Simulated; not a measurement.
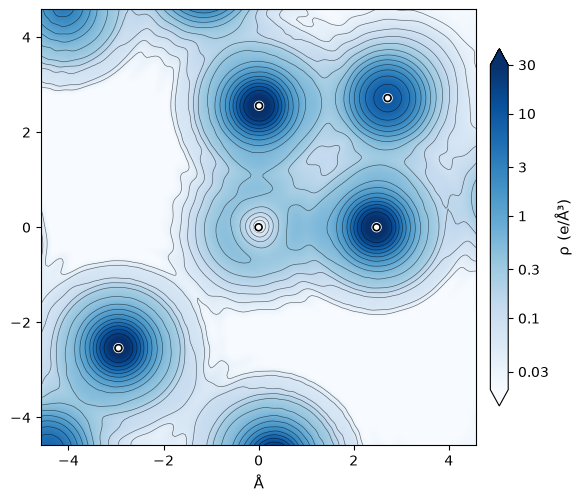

A point defect in InSe, in a 32-site supercell (relaxed): valence pseudo-density, on a plane through the defect site (centre) and two of its neighbours; periodic copies of the defect may show near the edges. Circles mark nuclei.

Host space group P-6m2; k mesh 3×3×1, Gaussian smearing of 0.05 eV; spin-polarised. The whole host distorts in the relaxation (its database cell isn't a minimum at this level), so more than the defect changes. The host cell comes from a database of computed structures, not from a measurement. Periodic copies of the defect are only 8.1 Å apart, so its states may overlap. The defect started at one place with small seeded moments; other sites and spin states weren't tried.

The calculation used DFT PBE, scalar-relativistic, plane waves, PAW.

### Which defect is it: interstitial Li, interstitial H or interstitial Si?

Interstitial Si: the cell holds an extra atom off the host sites. Counted by group (filled d shells left out), the cell holds 4 valence electrons more than the perfect one, and no moment.

Cost: 3 timed runs behind this (inputs of 32 to 33 atoms) took 32 s to 31 min of wall time each, on 4 threads of Arm Neoverse V1. Launch command: `dft run input.yaml --threads 4 --pin off --max-ram 10240MiB --backend cpu --events-out ev --progress --plain --runs-dir out`. The machines were shared, and the program was a development build.
